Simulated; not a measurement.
The compound is AlGaP₂ (space group P3m1, No. 156), taken as the end point of a relaxation with the program, DFT PBE, scalar-relativistic, plane waves, PAW.

```xyz
16
Lattice="3.8847 0.0000 0.0000 -1.9424 3.3643 0.0000 0.0000 0.0000 25.5573" Properties=species:S:1:pos:R:3 pbc="T T T"
Al    0.0000    2.2429    0.0033
Al    1.9424    1.1214    3.1960
P     0.0000    2.2429    2.3952
P     1.9424    1.1214    5.5873
Al    0.0000    2.2429    6.3881
Al    1.9424    1.1214    9.5779
P     0.0000    2.2429    8.7792
P     1.9424    1.1214   11.9697
Ga    0.0000    2.2429   12.7798
Ga    1.9424    1.1214   15.9755
P     0.0000    2.2429   15.1727
P     1.9424    1.1214   18.3691
Ga    0.0000    2.2429   19.1724
Ga    1.9424    1.1214   22.3710
P     0.0000    2.2429   21.5661
P     1.9424    1.1214   24.7656
```

Bonds are taken as Al–P below 2.7 Å and Ga–P below 2.7 Å; no other contact counts. Atoms with one bond or none are removed and atoms with two bonds are replaced by edges, until no such atom is left.

What net does this leave?

The result is a uninodal 4-connected, three-periodic net: Al, P and Ga are 4-connected nodes. It is the lon net, known from lonsdaleite, wurtzite and tridymite. It is a single net, without interpenetration.

```csv
node,links,point symbol,coordination sequence
"Al, P and Ga",4,6^6,4 12 25 44 67 96
```

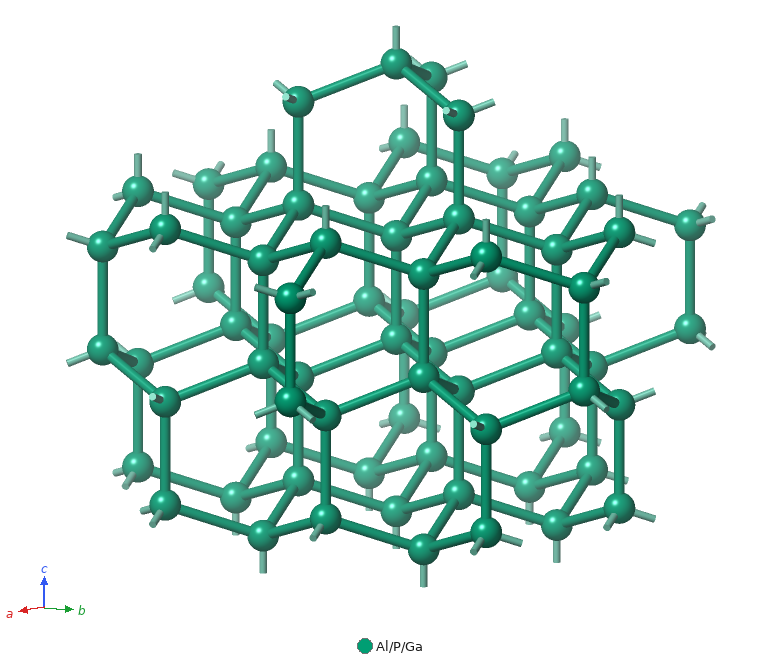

Nodes are coloured by topological kind. Edges to nodes outside the piece are drawn as stubs.

Cost: the PBE cell relaxation behind this (16 atoms in its input) needed 2 min of wall time on 2 threads of Arm Neoverse V1, with a peak memory of 0.78 GiB. Launch command: `dft run input.yaml --threads 2 --pin off --max-ram 5120MiB --backend cpu --events-out ev --progress --plain --runs-dir out`. The host was shared, so the time is rough. The program was a development build.
